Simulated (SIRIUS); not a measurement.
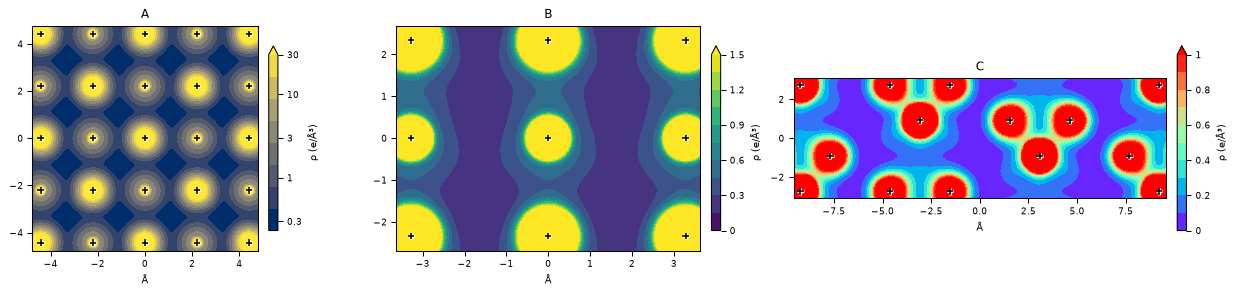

The electron density of 3 systems, each on a plane through atoms (crosses mark nuclei in the plane).

Theory: SIRIUS 7.12.0, Kohn-Sham DFT of a periodic cell, PBEsol, all-electron FP-LAPW.

System 1: SiNi, the (100) plane of the conventional cell. Space group Pmmn; a cell that goes back to a database of computed crystals (as listed there, or changed since), not necessarily the ambient phase; spin-polarised.

```yaml
crystal:
  lattice:
    - [2.94277, 0.00000, 0.00000]
    - [0.00000, 3.28033, 0.00000]
    - [0.00000, 0.00000, 4.67745]
  atoms:
    - { symbol: Ni, position: [0.50000, 0.50000, 0.34250] }
    - { symbol: Ni, position: [0.00000, 0.00000, 0.65750] }
    - { symbol: Si, position: [0.50000, 0.50000, 0.84314] }
    - { symbol: Si, position: [0.00000, 0.00000, 0.15686] }
```

System 2: TaN, the (010) plane of the conventional cell. Space group Fm-3m; a cell that goes back to a database of computed crystals (as listed there, or changed since), not necessarily the ambient phase.

```yaml
crystal:
  lattice:
    - [4.42265, 0.00000, 0.00000]
    - [0.00000, 4.42265, 0.00000]
    - [0.00000, 0.00000, 4.42265]
  atoms:
    - { symbol: Ta, position: [0.50000, 0.00000, 0.00000] }
    - { symbol: Ta, position: [0.00000, 0.50000, 0.00000] }
    - { symbol: Ta, position: [0.00000, 0.00000, 0.50000] }
    - { symbol: Ta, position: [0.50000, 0.50000, 0.50000] }
    - { symbol: N, position: [0.00000, 0.00000, 0.00000] }
    - { symbol: N, position: [0.50000, 0.50000, 0.00000] }
    - { symbol: N, position: [0.50000, 0.00000, 0.50000] }
    - { symbol: N, position: [0.00000, 0.50000, 0.50000] }
```

System 3: MoS2, the (110) plane of the conventional cell. Space group R3m.

**Match each panel to its system.**

Panel A is system 2, TaN: the plane holds Ta and N. Ta–N (2.21 Å): ρ is about 0.55 e/Å³ halfway. Panel B is system 1, SiNi: the plane holds Ni and Si. Si–Ni (2.34 Å): the density is about 0.44 e/Å³ at the midpoint. Panel C is system 3, MoS2: the plane holds Mo and S. Mo–S (2.39 Å): ρ is about 0.62 e/Å³ halfway.

Timing: 3 timed runs behind this (PBEsol single point; inputs of 2 to 4 atoms) took 90 s to 8 min of wall time each, on one thread of AMD EPYC 7R43 (Zen 3) or Intel Xeon 6975P-C (Granite Rapids). The hosts were shared with other jobs.
